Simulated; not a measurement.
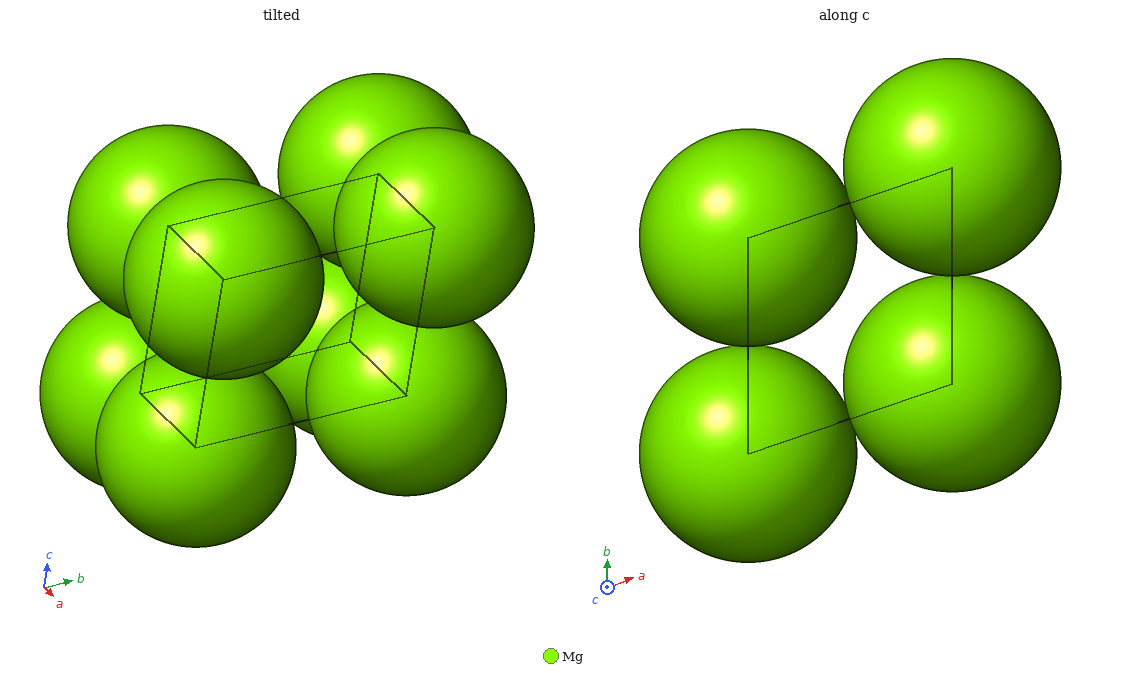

Crystal structure, space-filling style, seen slightly off an axis and along the c axis. The frame is the simulation cell; atoms at its boundary are shown with their periodic copies.

Full input:
```yaml
crystal:
  lattice:
    - [0.0, 2.268381752, 2.268381752]
    - [2.302045592, 0.0, 2.268381752]
    - [2.302045592, 2.268381752, 0.0]
  atoms:
    - { symbol: Mg, position: [0.0, 0.0, 0.0] }
basis:
  ecutwfc: 420
kpoints:
  mp_grid: { grid: [14, 14, 14] }
hamiltonian:
  xc: pbe
scf:
  occupations: { method: gaussian, width: 0.1 }
output:
  forces: true
  stress: true
  eigenvalues: true
  populations: true
  write_density: true
  write_potential: true
  elf: true
  volumetric_format: npy
```
Run as:
```sh
dft run input.yaml --threads 1 --pin off --max-ram 1331MiB --backend cpu --events-out ev --progress --plain --runs-dir out
```

Computed with DFT PBE, scalar-relativistic, plane waves, PAW. Settings: a 420 eV plane-wave basis, a 14×14×14 grid in reciprocal space, Gaussian smearing of 0.1 eV, no spin polarisation.

Does it come out as a metal, or with a gap?

Answer. No gap: in this calculation bands cross the Fermi level.

Would the cell expand or shrink if it could?

Answer. The computed pressure is -0.8 GPa (stretched: it would shrink).

The cell started as a structure listed in the Materials Project. The cell was then strained or its atoms displaced on purpose. It was run through an electronic-structure code as a DFT input.

The PBE single point behind this needed 6.6 s on one thread (processor not recorded). The program was a development build.
